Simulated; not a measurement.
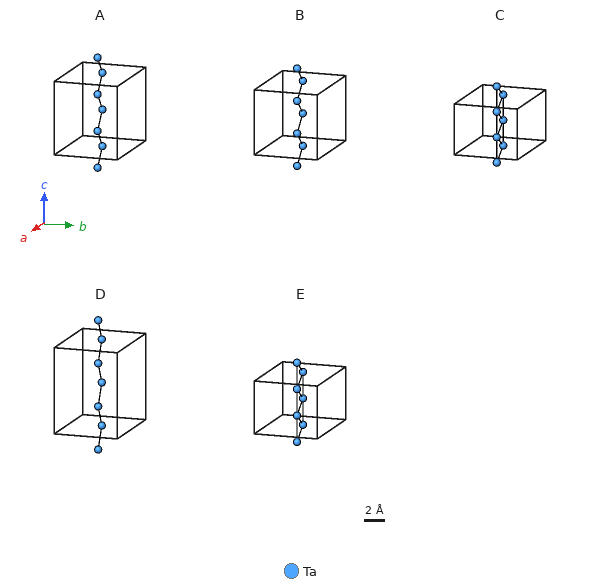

5 geometries from one relaxation of a wire of composition Ta, in shuffled order. The picture is a ball-and-stick view of the 2 repeat of the cell, with the vacuum cut short, seen slightly off an axis.

Case: zigzag chain of atoms.

These are results of an electronic-structure code, DFT PBE, scalar-relativistic, plane waves, PAW, not measurements. Set-up: plane-wave cutoff 420 eV; k-point mesh 1 × 1 × 14; occupations gaussian; smearing width 0.05 eV; collinear spin; cell relaxed at fixed a, b, alpha, beta, gamma; force threshold 0.01 eV/Å; at most 45 steps.

**Put them in the order of the run, from the start to the converged end.**

D, A, B, E, C. They are steps 0, 4, 6, 9, 17, at +3.624 eV per cell of the calculation, +2.838 eV per cell of the calculation, +1.617 eV per cell of the calculation, +0.199 eV per cell of the calculation relative to the last. After 15 accepted moves (17 points after the start) the energy has fallen by 3.624 eV per cell of the calculation. Largest force component: 1.4 eV/Å at the start, 0.0014 eV/Å at the end. The line search rejected the trial step at point 12 of the run, counted from 0. The SCF was repeated once at an unchanged geometry on a basis and grid sized afresh for the cell, which shifted the energy by 1.0 meV per cell of the calculation at most. The largest moves relative to the structure's centre, 0.47 Å, are those of Ta atoms. Along the periodic axis the drawn cell goes c 9.312 → 5.493 Å (−41.0 %). Some distances before and after: Ta–Ta 4.656 → 2.747 Å, Ta–Ta 2.603 → 2.506 Å. New near contacts form: Ta–Ta (4.66 → 2.75 Å). Among the angles between lasting bonds that change: Ta–Ta–Ta 126.9° → 66.5°. The program noted that the starting moments weren't kept.

Limits of the set-up: the k-point mesh may be coarse for a cell with partly filled bands.

The PBE cell relaxation behind this (2 atoms in its input) took 2.6 min (wall time) on 2 threads of AMD EPYC 7R43 (Zen 3), with a peak memory of 0.71 GiB. The command was `dft run input.yaml --threads 2 --pin off --max-ram 5120MiB --backend cpu --events-out ev --progress --plain --runs-dir out`. The host was shared with other jobs. The program was a development build.
